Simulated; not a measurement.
Here is a crystal structure:

```
Mn Sn
1.0
     6.50606    0.00000    0.00000
     0.00000    6.50606    0.00000
     0.00000    0.00000    5.31887
Mn Sn
4 8
Direct
  0.00000 0.00000 0.75000
  0.00000 0.00000 0.25000
  0.50000 0.50000 0.25000
  0.50000 0.50000 0.75000
  0.66448 0.16448 0.00000
  0.33552 0.16448 0.50000
  0.83552 0.33552 0.50000
  0.16448 0.33552 0.00000
  0.16448 0.66448 0.50000
  0.83552 0.66448 0.00000
  0.33552 0.83552 0.00000
  0.66448 0.83552 0.50000
```

Question: Say what kind of structure these coordinates give.

Answer: The material is MnSn₂. The lattice is body-centred tetragonal and the space group I4/mcm (No. 140). It has 12 atoms to the cell (4 Mn, 8 Sn). Each Mn has eight Sn and two Mn (2.77 Å to Sn, 2.66 Å to Mn). About every Sn there are four Mn and three Sn (2.77 Å to Mn, 3.03 to 3.09 Å to Sn). The bonds build a three-dimensional framework.

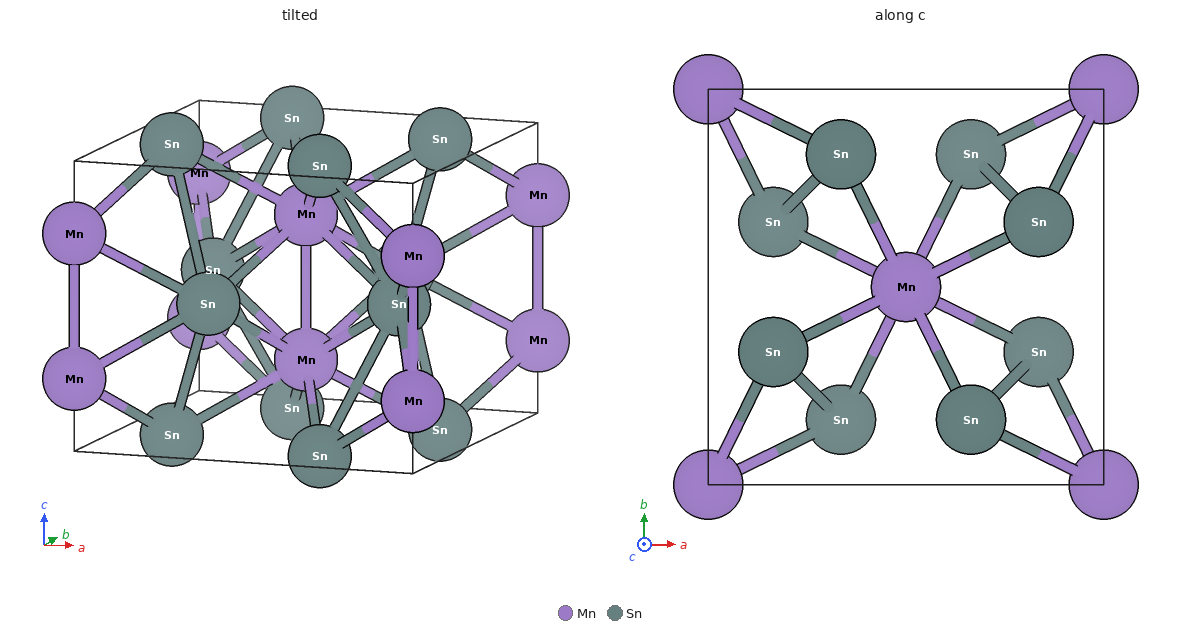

Ball-and-stick representation of a periodic structure, projected slightly off an axis and along the c axis. Atoms at the boundary of the conventional unit cell (the box) are drawn once for each face, edge or corner they touch. Colours: manganese light purple, tin teal.

The structure was taken from a structure as deposited in the Crystallography Open Database. Earlier steps of the study may have refined or changed the cell and positions. The program was used for an electronic-structure calculation on it.

Timing: a run of the calculation behind this (6 atoms in its input, 2 SCF iterations) took 3.1 min on one thread of Intel Xeon Platinum 8259CL (Skylake/Cascade Lake), with a peak memory of 1.1 GiB. Launch command: `dft run input.yaml --threads 1 --pin off --max-ram 2560MiB --backend cpu --events-out ev --progress --plain --runs-dir out`. The host was shared with other jobs. The program was a development build.
